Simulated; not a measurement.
# HfS2: a closer look at a trial structure

The task, for HfS2: see whether it has a gap, which orbitals make up the states near it and how charge is shared, tighten the relaxation, test it by its phonons and locate the band edges and the effective masses.

Computed with an electronic-structure code (DFT PBE, scalar-relativistic, plane waves, PAW, unless a step's input says otherwise).

### 1 The structure to begin with

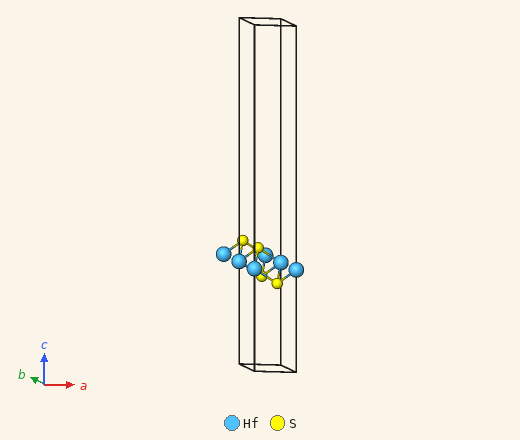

Start, viewed slightly off an axis; hafnium blue, sulfur yellow. 1×2×1 cells are drawn. Atoms on the faces are drawn again on the opposite ones.

As a file:

```
CELL_PARAMETERS angstrom
3.65130 0.00000 0.00000
-1.82565 3.16212 0.00000
0.00000 0.00000 30.40483
ATOMIC_POSITIONS crystal
Hf 0.00000 0.00000 0.29601
S 0.66667 0.33333 0.24840
S 0.33333 0.66667 0.34361
```

It is the end of an earlier relaxation with the same method, from a generated guess; it is a trial structure. At a tolerance of 0.02 Å it has layer group p-3m1 (No. 72); it has 3.85 Å²/atom, an uncorrected energy of -1.58 eV/atom over the elements.

Only a and b are periodic; c spans vacuum, so the box's volume, pressure and space group aren't properties of the sheet.

### 2 Static run: bands, density of states and charges

input.yaml

```yaml
crystal:
  lattice:
    - [3.6513042464, 0.0, 0.0]
    - [-1.8256521232, 3.1621222344, 0.0]
    - [0.0, 0.0, 30.4048264]
  atoms:
    - { symbol: Hf, position: [0.0, 0.0, 0.2960056368] }
    - { symbol: S, position: [0.6666666667, 0.3333333333, 0.2484010034] }
    - { symbol: S, position: [0.3333333333, 0.6666666667, 0.3436102702] }
  periodic: [true, true, false]
basis:
  ecutwfc: 420
kpoints:
  mp_grid: { grid: [12, 12, 1] }
  band_path:
    path:
      - [0.0, 0.0, 0.0]
      - [0.5, 0.0, 0.0]
      - [0.33333333, 0.33333333, 0.0]
      - [0.0, 0.0, 0.0]
    npoints: 14
hamiltonian:
  xc: pbe
scf:
  occupations: { method: gaussian, width: 0.02 }
  n_extra_bands: 7
output:
  forces: true
  stress: true
  eigenvalues: true
  populations: true
  dos: { projected: true, de: 0.02, nscf_kmesh: { grid: [18, 18, 1] } }
  bader: true
```

Run with:

```bash
$ dft run input.yaml --threads 1 --pin off --max-ram 2048MiB --backend cpu --events-out ev --progress --plain --runs-dir out
```

Output:

```text
Warning: RAYON_NUM_THREADS=1 ignored (pool sized by the plan → 1); use --threads N
scf.n_extra_bands = 7 over 19 filled bands (N_el = 38.0): the run solves 26 bands
Engine: dft, aarch64-unknown-linux-gnu
Pseudopotentials: kind: paw
Pseudopotential: Hf, paw, valence charge 26, recommended cutoff 420 eV (normal), Hf.paw
Pseudopotential: S, paw, valence charge 6, recommended cutoff 420 eV (normal), S.paw
Functional definition: PBE
  parameter kappa = 0.804
  parameter beta = 0.06672455060314922
  exchange = pbe_x(kappa = kappa, mu = beta*pi^2/3)
  correlation = pbe_c(beta = beta)
Crystal: 3 atoms, lattice volume = 351.050 Å³
Basis set: ecut = 420 eV, 6761 PW (Γ), exchange–correlation on 50×50×432 points (8 copies of the dense FFT grid, shifted against one another)
Bands: 26, of which v1, the nominal top of the filled ones, is band 19 counted from 1 (18 counted from 0)
Symmetry: 12 space group operations
Space group: P-3m1 (ITA 164), of the structure as read, at distance tolerance 7.1e-5 Å
k-points: 19 of 144
Non-local potential: Hf, projectors of the file, l = 0: 3, l = 1: 2, l = 2: 2, l = 3: 3
Non-local potential: S, projectors of the file, l = 0: 2, l = 1: 2, l = 2: 2
PAW form: soft (Blöchl's): semilocal exchange-correlation on the pseudo side does not see the compensation charge
PAW one-centre angular grid: Hf, 590 points (default); XC on 64 Gauss nodes
PAW one-centre angular grid: S, 110 points (default); XC on 64 Gauss nodes
Initial density: superposition of atomic densities (neutral atoms: chi_scale 0, normalization atom), corrected by the library's trained network
Initial wavefunctions: pseudopotential atomic-orbital guess
Functional: x = pbe(κ = 0.804, μ = 0.2195149727645171), c = pbe(β = 0.06672455060314922)
SCF iter   1: F=—  HF=-17530.204718 eV  |F-HF|=—  |Δ(HF+E_count)|=         —  Δρ=7.35e-4  dr2=2.19e-3  ethr=1.77e-3  ⟨swp⟩=13.3  Hψ=3749  notcnv=0  defer=1
preconditioner: auto → Resta (q_TF=auto, 1.883 Å⁻¹)  ε∞=1.7  [insulator: Δε(μ)=1.286 eV  Ē_g=13.020 eV  σ=0.020 eV  W_gap=1.00  n_scr=18 (ndim 8)  ℏωp=10.9 eV  f_vac=0.788  D(μ)=0.00/eV (n_scr^D=0)  ε∞_Penn≈1.7  vacuum switching on, ρ_ref=1.2e-2 e/Å³]
SCF iter   2: F=—  HF=-17530.204857 eV  |F-HF|=—  |Δ(HF+E_count)|=   1.39e-4  Δρ=3.53e-4  dr2=2.85e-4  ethr=5.75e-6  ⟨swp⟩=4.1  Hψ=1666  notcnv=0  defer=42
SCF iter   3: F=—  HF=-17530.205417 eV  |F-HF|=—  |Δ(HF+E_count)|=   5.59e-4  Δρ=1.14e-4  dr2=7.28e-5  ethr=7.50e-7  ⟨swp⟩=3.0  Hψ=990  notcnv=0  defer=42
SCF iter   4: F=—  HF=-17530.205625 eV  |F-HF|=—  |Δ(HF+E_count)|=   2.09e-4  Δρ=4.49e-5  dr2=1.15e-5  ethr=1.92e-7  ⟨swp⟩=3.6  Hψ=1066  notcnv=0  defer=42
SCF iter   5: F=—  HF=-17530.205641 eV  |F-HF|=—  |Δ(HF+E_count)|=   1.54e-5  Δρ=1.48e-5  dr2=8.14e-7  ethr=3.01e-8  ⟨swp⟩=3.5  Hψ=990  notcnv=0  defer=42
SCF iter   6: F=—  HF=-17530.205640 eV  |F-HF|=—  |Δ(HF+E_count)|=   1.71e-7  Δρ=6.45e-6  dr2=1.13e-7  ethr=2.14e-9  ⟨swp⟩=2.8  Hψ=986  notcnv=0  defer=42
SCF iter   7: F=-17530.205641 eV  HF=-17530.205641 eV  |F-HF|=2.85e-8  |Δ(HF+E_count)|=   1.95e-7  Δρ=1.55e-6  dr2=6.23e-9  ethr=2.63e-10  ⟨swp⟩=18.9  Hψ=3235  notcnv=0
SCF 1 converged in 7 iterations: F = -17530.205641 eV  dr2 = 6.23e-9
NSCF: frozen V_eff on 43 k-points
NSCF: frozen V_eff on 37 k-points
SCF converged after 7 iterations
Free energy (F): -17530.205641 eV
Harris-Foulkes:  -17530.205641 eV  (|F-HF|=2.85e-8)
Internal energy: -17530.205641 eV  (E = F + TS)
E sigma→0 (E₀):  -17530.205641 eV
Fermi energy:    -5.752600 eV
--- Per-component energies (eV) ---
  E_band       = -791.478590
  E_kinetic    = 632.981128
  E_local      = -79995.288802  (includes V_loc(G=0)·N_el)
  E_nonlocal   = -1187.014122
  E_hartree    = 39391.123311
  E_xc         = -493.542777
  E_vxc        = -440.014435  (∫ρ·V_xc dr)
  E_paw        = -8127.188637  (= ΣΔE_a)
  E_vpaw       = 1415.613290  (= ΣTr[D̂ρ^β])
  E_aug_tail   = 0.000002  (compensation charges beyond the density's cutoff)
  E_ewald      = 32248.724256
  E_smearing   = -0.000000  (= −TS)
  E_closure    = -0.000000  (closes the sum)
  Σ components = -17530.205641   (vs F -17530.205641, Δ=0.00e0)
--- Forces (eV/Å), atoms counted from 1 ---
  atom   1  Hf     0.00000000     0.00000000     0.00000000
  atom   2  S      0.00000000     0.00000000     0.00945233
  atom   3  S      0.00000000    -0.00000000    -0.00945233
  max |Σ_I F_I| component: 1.85e-17 eV/Å
--- 2D stress c σ (N/m, compression-positive) ---
       -0.016690      -0.000000      -0.000000
        0.000000      -0.016690       0.000000
        0.000000       0.000000       0.000000
  P = ½ c Tr σ = -0.0167 N/m
--- Band table (eV; the first three rows and the last of 19) ---
  k-point 0: bands = ["-68.3534", "-37.0255", "-36.9185", "-36.9185", "-19.1747", "-18.4716", "-18.3154", "-18.2939", "-18.2939", "-18.2879", "-18.2879", "-18.2748", "-17.6186", "-10.3971", "-8.9995", "-8.9995", "-7.2355", "-6.4045", "-6.4045", "-4.3314", "-4.3314", "-3.5899", "-1.0925 (-1.0926°)", "-0.7059", "-0.7059", "-0.4178"]
  k-point 1: bands = ["-68.3530", "-37.0231", "-36.9308", "-36.9213", "-19.1010", "-18.4648", "-18.3147", "-18.2931", "-18.2903", "-18.2881", "-18.2876", "-18.2763", "-17.6303", "-10.3103", "-9.1673", "-8.9576", "-7.0756", "-6.9025", "-6.5997", "-4.3039", "-4.0856", "-3.4326", "-1.1652 (-1.1652°)", "-0.8461 (-0.8462°)", "-0.7505", "-0.2442"]
  k-point 2: bands = ["-68.3519", "-37.0167", "-36.9642", "-36.9288", "-18.8997", "-18.4452", "-18.3129", "-18.2913", "-18.2908", "-18.2885", "-18.2801", "-18.2692", "-17.6628", "-10.0792", "-9.4670", "-8.8544", "-7.8812", "-6.9743", "-6.8530", "-4.4523", "-3.5770", "-3.0747", "-1.5227 (-1.5227°)", "-0.7974 (-0.7974°)", "-0.2701", "0.1521"]
  k-point 18: bands = ["-68.3468", "-37.0433", "-37.0433", "-36.9858", "-18.3681", "-18.3681", "-18.3046", "-18.2992", "-18.2955", "-18.2955", "-18.2784", "-17.6663", "-17.6663", "-10.0888", "-9.7735", "-9.7735", "-8.2157", "-8.2157", "-8.1472", "-3.6192", "-2.7812", "-2.7812", "-0.5018", "-0.5018", "1.5040", "2.6936"]
  ° read free of the cell's end (the report's vacuum.weakly_bound_levels)
--- Löwdin populations: 3 sites ---
  site symbol       q [e]
     0     Hf     25.2108
     1      S      6.3204
     2      S      6.3204
  spilling = 0.003903 (of n_electrons = 38.000000)
--- Bader charges: 3 sites ---
  site symbol  charge [e]  shift [e]
     0     Hf      2.1484     0.0008
     1      S     -1.0742     0.0004
     2      S     -1.0742     0.0004
  estimated error of the sums over rays = 7.7e-4 e
```

Run time: 1.9 min. Hardware: 1 thread of Arm Neoverse N1, shared host; peak memory 0.62 GiB.

By site:

```
atom  Löwdin electrons  Bader charge (e)  Bader volume (Å³)
 Hf1             25.21             +2.15               12.6
  S2              6.32             -1.07               30.1
  S3              6.32             -1.07               30.1
```

bands.tsv at the labelled points (eV, zero at the valence-band top; the bands nearest the gap):

```
point  band 16  band 17  band 18  band 19  band 20  band 21  band 22  band 23
    Γ    -2.59    -0.83     0.00     0.00     2.07     2.07     2.81     5.31
    M    -2.37    -2.23    -1.25    -1.05     1.30     4.09     4.14     6.21
    K    -3.37    -1.81    -1.81    -1.74     2.79     3.62     3.62     5.90
    Γ    -2.59    -0.83     0.00     0.00     2.07     2.07     2.81     5.31
```

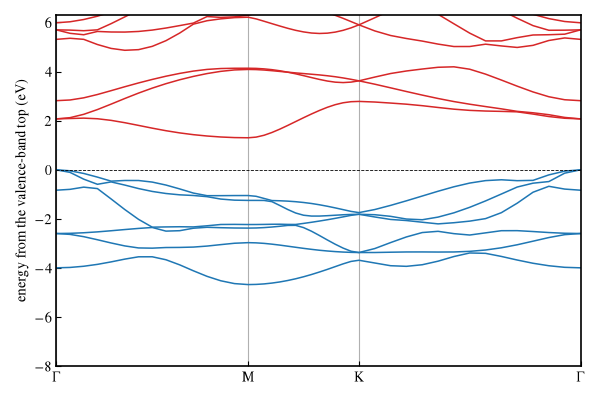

Bands along the path; filled bands blue, empty bands red. Deeper bands lie below the window drawn.

States per cell in windows of 1 eV, from dos.tsv and pdos.tsv (zero at the valence-band top):

```
from  to  total  Hf 5d  S 3p
  -4  -3   3.10   0.63  2.16
  -3  -2   3.71   1.02  2.55
  -2  -1   2.77   0.30  2.33
  -1   0   1.64   0.09  1.51
   0   1   0.00   0.00  0.00
   1   2   0.88   0.63  0.18
   2   3   1.72   1.32  0.31
   3   4   2.23   1.68  0.43
   4   5   1.38   1.10  0.13
```

The solved bands begin to run out at 6.0 eV, so nothing above is shown.

Below -4 eV lie 27 or so more states.

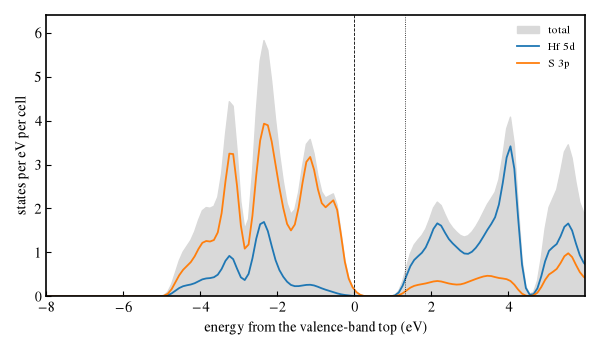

Total and projected density of states, smoothed over about 0.40 eV. The dotted line marks the lowest empty level found on the path.

[end of part 1 of 3]
